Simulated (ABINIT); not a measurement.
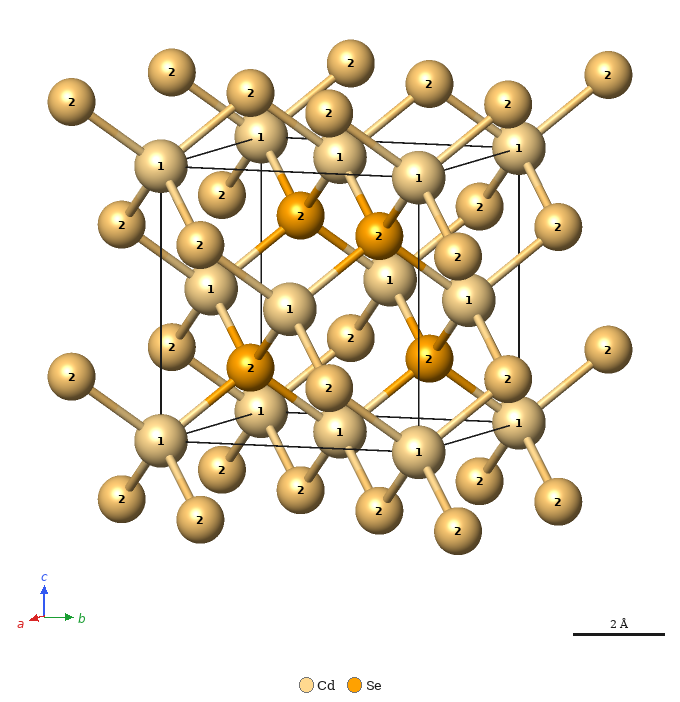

*The structure (ball-and-stick view of the cell 4 times as large as that of the calculation, set on its symmetry axes, seen slightly off an axis; neighbours outside the cell are drawn fainter; atoms are numbered from 1 in the order of the input).*

Near neighbours in the crystal (not all of them lie inside the picture): Cd has 4 Se at 2.66 Å; Se has 4 Cd at 2.66 Å.

# Positron calculation of CdSe (part 1 of 2)

- system: CdSe (F-43m, 2 atoms in the cell)
- method: Kohn-Sham DFT of a periodic cell, LDA, JTH PAW LDA v2.0, no spin polarisation (ABINIT 10.8.3)

The structure derives from a Materials Project entry.

What the program printed:
```
.Version 10.8.3 of ABINIT
 DATASET    1 : space group F-4 3 m (#216); Bravais cF (face-center cubic)
================================================================================
 Values of the parameters that define the memory need for DATASET  1.
     intxc =       0    ionmov =       0      iscf =      17    lmnmax =      18
     lnmax =       6     mgfft =      27  mpssoang =       3    mqgrid =    3001
     natom =       2  nloc_mem =       2    nspden =       1   nspinor =       1
    nsppol =       1      nsym =      24    n1xccc =       1    ntypat =       2
    occopt =       3   xclevel =       1
       mpw =         786          nfft =       19683          nkpt =          16
 PAW method is used; the additional fine FFT grid is defined by:
   mgfftf=        40    nfftf =     64000
================================================================================
================================================================================

 DATASET    2 : space group F-4 3 m (#216); Bravais cF (face-center cubic)
================================================================================
 Values of the parameters that define the memory need for DATASET  2.
     intxc =       0    ionmov =       0      iscf =      17    lmnmax =      18
     lnmax =       6     mgfft =      27  mpssoang =       3    mqgrid =    3001
     natom =       2  nloc_mem =       2    nspden =       1   nspinor =       1
    nsppol =       1      nsym =      24    n1xccc =       1    ntypat =       2
    occopt =       2   xclevel =       1
       mpw =         375          nfft =       19683          nkpt =           1
 PAW method is used; the additional fine FFT grid is defined by:
   mgfftf=        40    nfftf =     64000
================================================================================
================================================================================

--------------------------------------------------------------------------------
------------- Echo of variables that govern the present computation ------------
--------------------------------------------------------------------------------
 -outvars: echo values of preprocessed input variables --------
            acell      8.2052270632E+00  8.2052270632E+00  8.2052270632E+00 Bohr
              amu      1.12411000E+02  7.89600000E+01
             ecut      1.20000000E+01 Hartree
           getden1          0
           getden2          1
              ixc           7
      ixcpositron1          1
      ixcpositron2          3
           jdtset        1    2
           kptopt1          1
           kptopt2          0
         kptrlatt        6    0    0      0    6    0      0    0    6
          kptrlen1     4.92313624E+01
          kptrlen2     3.00000000E+01
            natom           2
            nband1         13
            nband2          1
           ndtset           2
            ngfft          27      27      27
          ngfftdg          40      40      40
             nkpt1         16
             nkpt2          1
            nstep          80
             nsym          24
           ntypat           2
           occopt1          3
           occopt2          2
        optforces1          2
        optforces2          0
        optstress1          1
        optstress2          0
        pawecutdg      2.40000000E+01 Hartree
         positron1          0
         positron2          1
           prtden1          1
           prtden2          0
        prtebands           0
           prteig           0
            prtwf           0
            rprim      0.0000000000E+00  7.0710678120E-01  7.0710678120E-01
                       7.0710678120E-01  0.0000000000E+00  7.0710678120E-01
                       7.0710678120E-01  7.0710678120E-01  0.0000000000E+00
           shiftk1     0.00000000E+00  0.00000000E+00  0.00000000E+00
           shiftk2     5.00000000E-01  5.00000000E-01  5.00000000E-01
          spgroup         216
           toldfe1     0.00000000E+00 Hartree
           toldfe2     1.00000000E-09 Hartree
           tolvrs1     1.00000000E-10
           tolvrs2     0.00000000E+00
           tsmear1     1.83746611E-03 Hartree
           tsmear2     1.00000000E-02 Hartree
            typat      1  2
           useylm           1
           xangst      0.0000000000E+00  0.0000000000E+00  0.0000000000E+00
                       1.5351355993E+00  1.5351355993E+00  1.5351355993E+00
            xcart      0.0000000000E+00  0.0000000000E+00  0.0000000000E+00
                       2.9009858488E+00  2.9009858488E+00  2.9009858488E+00
             xred      0.0000000000E+00  0.0000000000E+00  0.0000000000E+00
                       2.5000000000E-01  2.5000000000E-01  2.5000000000E-01
            znucl       48.00000   34.00000

================================================================================

 chkinp: Checking input parameters for consistency, jdtset=   1.

 chkinp: Checking input parameters for consistency, jdtset=   2.

================================================================================
== DATASET  1 ==================================================================

--- !DatasetInfo
iteration_state: {dtset: 1, }
dimensions: {natom: 2, nkpt: 16, mband: 13, nsppol: 1, nspinor: 1, nspden: 1, mpw: 786, }
cutoff_energies: {ecut:  12.0, pawecutdg:  24.0, }
electrons: {nelect:   1.80000000E+01, charge:   0.00000000E+00, occopt:   3.00000000E+00, tsmear:   1.83746611E-03, }
meta: {optdriver: 0, ionmov: 0, optcell: 0, iscf: 17, paral_kgb: 0, }
...

 Exchange-correlation functional for the present dataset will be:
  LDA: Perdew-Wang 92 LSD fit to Ceperley-Alder data - ixc=7
  J.P.Perdew and Y.Wang, PRB 45, 13244 (1992)

 Real(R)+Recip(G) space primitive vectors, cartesian coordinates (Bohr,Bohr^-1):
 R(1)=  0.0000000  5.8019717  5.8019717  G(1)= -0.0861776  0.0861776  0.0861776
 R(2)=  5.8019717  0.0000000  5.8019717  G(2)=  0.0861776 -0.0861776  0.0861776
 R(3)=  5.8019717  5.8019717  0.0000000  G(3)=  0.0861776  0.0861776 -0.0861776
 Unit cell volume ucvol=  3.9062210E+02 bohr^3
 Angles (23,13,12)=  6.00000000E+01  6.00000000E+01  6.00000000E+01 degrees

 Coarse grid specifications (used for wave-functions):

 getcut: wavevector=  0.0000  0.0000  0.0000  ngfft=  27  27  27
         ecut(hartree)=     12.000   => boxcut(ratio)=   2.03502

 Fine grid specifications (used for densities):

 getcut: wavevector=  0.0000  0.0000  0.0000  ngfft=  40  40  40
         ecut(hartree)=     24.000   => boxcut(ratio)=   2.21054

 getcut : COMMENT -
  Note that boxcut > 2.2 ; recall that boxcut=Gcut(box)/Gcut(sphere) = 2
  is sufficient for exact treatment of convolution.
  Such a large boxcut is a waste : you could raise ecut
  e.g. ecut=   29.318958 Hartrees makes boxcut=2

--- Pseudopotential description ------------------------------------------------
- pspini: atom type   1  psp file is ./Cd.LDA_PW-JTH.xml
 Pseudopotential format is: paw10
 basis_size (lnmax)=  6 (lmn_size= 18), orbitals=   0   0   1   1   2   2
 Spheres core radius: rc_sph= 2.50233826
 Shapefunction is BESSEL type: shapef(r,l)=aa(1,l)*jl(q(1,l)*r)+aa(2,l)*jl(q(2,l)*r)
 Radius for shape functions =  2.31074885
 Compensation charge density is not taken into account in XC energy/potential

- pspini: atom type   2  psp file is ./Se.LDA_PW-JTH.xml
 Pseudopotential format is: paw10
 basis_size (lnmax)=  4 (lmn_size=  8), orbitals=   0   0   1   1
 Spheres core radius: rc_sph= 2.21132333
 Shapefunction is BESSEL type: shapef(r,l)=aa(1,l)*jl(q(1,l)*r)+aa(2,l)*jl(q(2,l)*r)
 Radius for shape functions =  2.00656599
 Compensation charge density is not taken into account in XC energy/potential

   1.00008315E+03                                ecore*ucvol(ha*bohr**3)
--------------------------------------------------------------------------------

================================================================================

--- !BeginCycle
iteration_state: {dtset: 1, }
solver: {iscf: 17, nstep: 80, nline: 4, wfoptalg: 10, }
tolerances: {tolvrs: 1.00E-10, }
...

     iter   Etot(hartree)      deltaE(h)  residm     nres2
 ETOT  1  -57.330013005256    -5.733E+01 1.545E-01 1.759E+00
 ETOT  2  -57.387203278369    -5.719E-02 5.050E-03 2.387E-01
 ETOT  3  -57.387274473438    -7.120E-05 1.270E-02 7.503E-02
 ETOT  4  -57.387545117982    -2.706E-04 1.481E-03 1.176E-02
 ETOT  5  -57.387672224637    -1.271E-04 3.250E-03 2.479E-04
 ETOT  6  -57.387711701737    -3.948E-05 5.402E-04 2.793E-05
 ETOT  7  -57.387721302961    -9.601E-06 2.604E-04 9.405E-06
 ETOT  8  -57.387724000526    -2.698E-06 1.338E-04 1.760E-06
 ETOT  9  -57.387724892655    -8.921E-07 8.176E-05 9.668E-08
 ETOT 10  -57.387725196952    -3.043E-07 4.185E-05 7.015E-08
 ETOT 11  -57.387725307490    -1.105E-07 2.875E-05 7.740E-09
 ETOT 12  -57.387725347281    -3.979E-08 1.597E-05 1.353E-08
 ETOT 13  -57.387725362616    -1.534E-08 1.122E-05 4.408E-09
 ETOT 14  -57.387725368651    -6.035E-09 6.329E-06 1.964E-09
 ETOT 15  -57.387725371087    -2.435E-09 4.620E-06 1.207E-10
 ETOT 16  -57.387725372069    -9.826E-10 2.563E-06 1.349E-10
 ETOT 17  -57.387725372466    -3.967E-10 2.121E-06 1.203E-10
 ETOT 18  -57.387725372635    -1.692E-10 1.053E-06 1.659E-11

 At SCF step   18       nres2   =  1.66E-11 < tolvrs=  1.00E-10 =>converged.

 Cartesian components of stress tensor (hartree/bohr^3)
  sigma(1 1)=  2.19874269E-04  sigma(3 2)=  0.00000000E+00
  sigma(2 2)=  2.19874269E-04  sigma(3 1)=  0.00000000E+00
  sigma(3 3)=  2.19874269E-04  sigma(2 1)=  0.00000000E+00

--- !ResultsGS
iteration_state: {dtset: 1, }
comment   : Summary of ground state results
lattice_vectors:
- [  0.0000000,   5.8019717,   5.8019717, ]
- [  5.8019717,   0.0000000,   5.8019717, ]
- [  5.8019717,   5.8019717,   0.0000000, ]
lattice_lengths: [   8.20523,    8.20523,    8.20523, ]
lattice_angles: [ 60.000,  60.000,  60.000, ] # degrees, (23, 13, 12)
lattice_volume:   3.9062210E+02
convergence: {deltae: -1.692E-10, res2:  1.659E-11, residm:  1.053E-06, diffor: null, }
etotal    :  -5.73877254E+01
entropy   :   0.00000000E+00
fermie    :   4.40967771E-02
cartesian_stress_tensor: # hartree/bohr^3
- [  2.19874269E-04,   0.00000000E+00,   0.00000000E+00, ]
- [  0.00000000E+00,   2.19874269E-04,   0.00000000E+00, ]
- [  0.00000000E+00,   0.00000000E+00,   2.19874269E-04, ]
pressure_GPa:  -6.4689E+00
xred      :
- [  0.0000E+00,   0.0000E+00,   0.0000E+00, Cd]
- [  2.5000E-01,   2.5000E-01,   2.5000E-01, Se]
cartesian_forces: # hartree/bohr
- [ -4.53214267E-32,  -4.53214267E-32,  -4.53214267E-32, ]
- [  4.53214267E-32,   4.53214267E-32,   4.53214267E-32, ]
force_length_stats: {min:   7.84990137E-32, max:   7.84990137E-32, mean:   7.84990137E-32, }
...

 Integrated electronic density in atomic spheres:
 ------------------------------------------------
 Atom  Sphere_radius  Integrated_density
    1        2.50234         10.44077701
    2        2.21132          3.94516040

================================================================================

 ----iterations are completed or convergence reached----

 Mean square residual over all n,k,spin=   22.008E-09; max=  10.528E-07
 reduced coordinates (array xred) for    2 atoms
       0.000000000000      0.000000000000      0.000000000000
       0.250000000000      0.250000000000      0.250000000000
 rms dE/dt=  7.4375E-31; max dE/dt=  0.0000E+00; dE/dt below (all hartree)
    1       0.000000000000      0.000000000000      0.000000000000
    2      -0.000000000000     -0.000000000000     -0.000000000000

 cartesian coordinates (angstrom) at end:
    1      0.00000000000000     0.00000000000000     0.00000000000000
    2      1.53513559932086     1.53513559932086     1.53513559932086

 cartesian forces (hartree/bohr) at end:
    1     -0.00000000000000    -0.00000000000000    -0.00000000000000
    2      0.00000000000000     0.00000000000000     0.00000000000000
 frms,max,avg= 4.5321427E-32 4.5321427E-32   0.000E+00  0.000E+00  0.000E+00 h/b

 cartesian forces (eV/Angstrom) at end:
    1     -0.00000000000000    -0.00000000000000    -0.00000000000000
    2      0.00000000000000     0.00000000000000     0.00000000000000
 frms,max,avg= 2.3305215E-30 2.3305215E-30   0.000E+00  0.000E+00  0.000E+00 e/A
 length scales=  8.205227063230  8.205227063230  8.205227063230 bohr
              =  4.342019169200  4.342019169200  4.342019169200 angstroms
 Fermi (or HOMO) energy (hartree) =   0.04410   Average Vxc (hartree)=  -0.33216
 Eigenvalues (hartree) for nkpt=  16  k points:
 kpt#   1, nband= 13, wtk=  0.00463, kpt=  0.0000  0.0000  0.0000 (reduced coord)
  -0.42228   -0.25009   -0.25009   -0.25009   -0.23722   -0.23722    0.03809    0.03809
   0.03809    0.04774    0.25097    0.25097    0.25097
      occupation numbers for kpt#   1
   2.00000    2.00000    2.00000    2.00000    2.00000    2.00000    1.92663    1.92663
   1.92663    0.24223    0.00000    0.00000    0.00000
 prteigrs : prtvol=0 or 1, do not print more k-points.
```

Run time: the ABINIT run behind this (2 atoms in its input) took 8.3 s of wall time on one thread of Arm Neoverse V2. Launch command: `abinit run.abi > log 2>&1`. The host was shared with other jobs.
